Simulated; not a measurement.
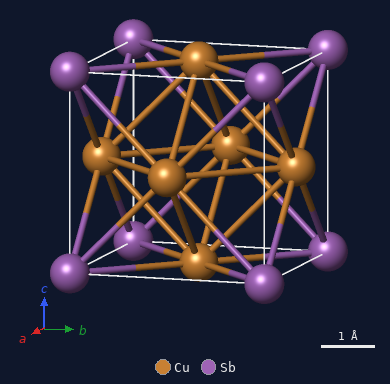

Ball-and-stick model, viewed slightly off an axis. The edges of the conventional unit cell are marked. Cell: a = 3.91 Å, b = 3.91 Å, c = 3.91 Å, α = 90.00°, β = 90.00°, γ = 90.00°.

It goes back to a structure listed in the Materials Project. Earlier steps of the study may have refined or changed the cell and positions. The program was used for an electronic-structure calculation on it.

Q: Explain the picture.

A: Formula: Cu$_{3}$Sb. It belongs to space group Pm-3m (No. 221) and has a primitive cubic lattice. The prototype is Cu₃Au (L1₂) type. Atoms per cell: 4 (3 Cu, 1 Sb). Around each Cu lie eight Cu and four Sb in a cuboctahedral arrangement (about 2.8 Å to Cu, 2.8 Å to Sb). Each Sb has twelve Cu in a cuboctahedral arrangement at about 2.8 Å. The bonds build a three-dimensional framework.

Method used: DFT PBEsol, scalar-relativistic, plane waves, PAW. It ran with a cutoff energy of 420 eV, k-point mesh 12×12×12, Gaussian smearing of 0.1 eV, no spin polarisation.

Q: Predict the gap.

A: No gap: in this calculation bands cross the Fermi level.

Q: What charge does Bader's analysis assign to each element?

A: Cu 0.00 e; Sb -0.01 e.

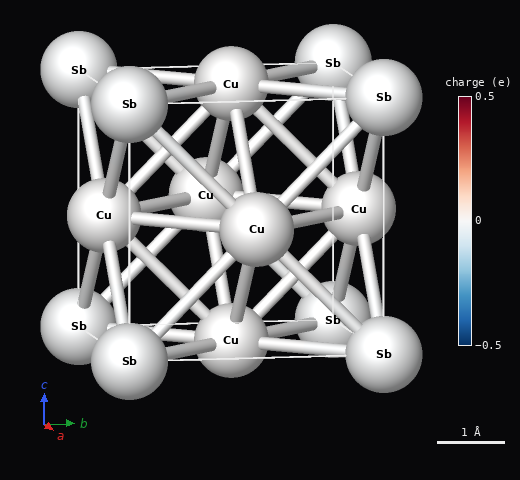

The atoms coloured by those charges. The run's cell of 4 atoms is drawn.

Q: Is the structure relaxed at this level of theory?

A: No. All forces vanish to within 0.01 eV/Å. The pressure is -6.1 GPa, so the cell would contract.

Run time: the PBEsol single point behind this (4 atoms in its input) needed 70 s on one thread of Arm Neoverse V1. The command was `dft run input.yaml --threads 1 --pin off --max-ram 2560MiB --backend cpu --events-out ev --progress --plain --runs-dir out`. The host was shared, so the time is rough. The program was a development build.
